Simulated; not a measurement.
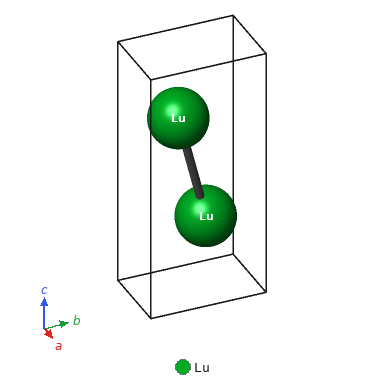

System: Lu, space group P6_3/mmc (No. 194). The picture shows the conventional cell.

The given structure:
```xyz
2
Lattice="3.5099 0.0000 0.0000 -1.7549 3.0397 0.0000 0.0000 0.0000 5.5666" Properties=species:S:1:pos:R:3 pbc="T T T"
Lu    0.0000    2.0264    1.3917
Lu    1.7549    1.0132    4.1749
```

Method: periodic Kohn-Sham DFT of a crystal at fixed atoms, scaled to the stated factor times the given cell; pressure positive in compression, energy less spherical unpolarised free atoms. Level: PBE.

- method: all-electron LAPW
- relativity: scalar
- k mesh: 13×13×8
- occupations: Fermi–Dirac
- smearing width: 0.03 eV
- basis error target: 0.5 (meV/atom)
- nucleus: Gaussian

V(given) is 29.69 Å³/atom.

Predict the energy less free atoms and pressure against V/V(given). The V/V(given) takes the values 0.941, 0.980, 1.000, 1.020, 1.060.

A third-order Birch–Murnaghan fit gives V0 = 29.10 Å³/atom, B0 = 46.1 GPa and B′ = 3.4. The energy less free atoms is −4.4943 eV/atom at V/V(given) 0.941 and −4.4766 eV/atom at 1.060; the lowest computed point is at V/V(given) 0.980 (−4.5015 eV/atom). The pressure falls from 2.026 GPa at V/V(given) 0.941 to −3.182 GPa at 1.060, and changes sign near 0.980.

| V/V(given) | energy less free atoms (eV/atom) | pressure (GPa) |
| --- | --- | --- |
| 0.941 | −4.4943 | 2.026 |
| 0.980 | −4.5015 | 0.002 |
| 1.000 | −4.4998 | −0.898 |
| 1.020 | −4.4949 | −1.726 |
| 1.060 | −4.4766 | −3.182 |

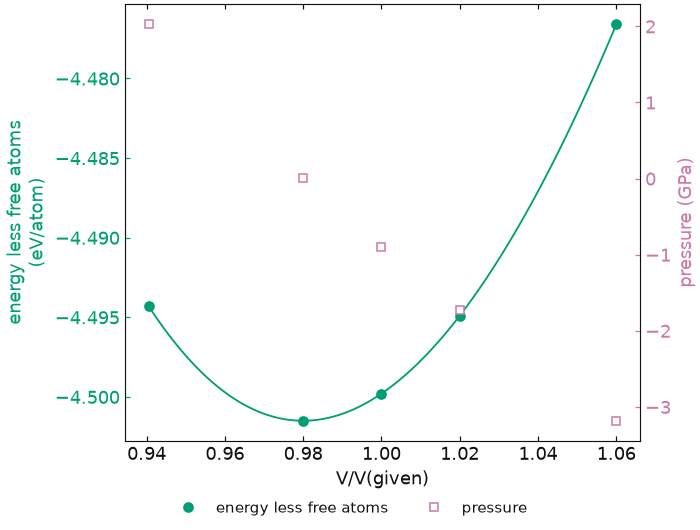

Caveats: no spin-orbit coupling on heavy atoms; the atomic fractions, and in a volume scan the shape, are frozen while scaling, which makes layered, chain and framework solids too stiff.

Timing: 5 timed runs behind this (inputs of 2 atoms) needed 38 to 67 s of wall time each (median 42 s), on one thread (processor not recorded). The program was a development build.
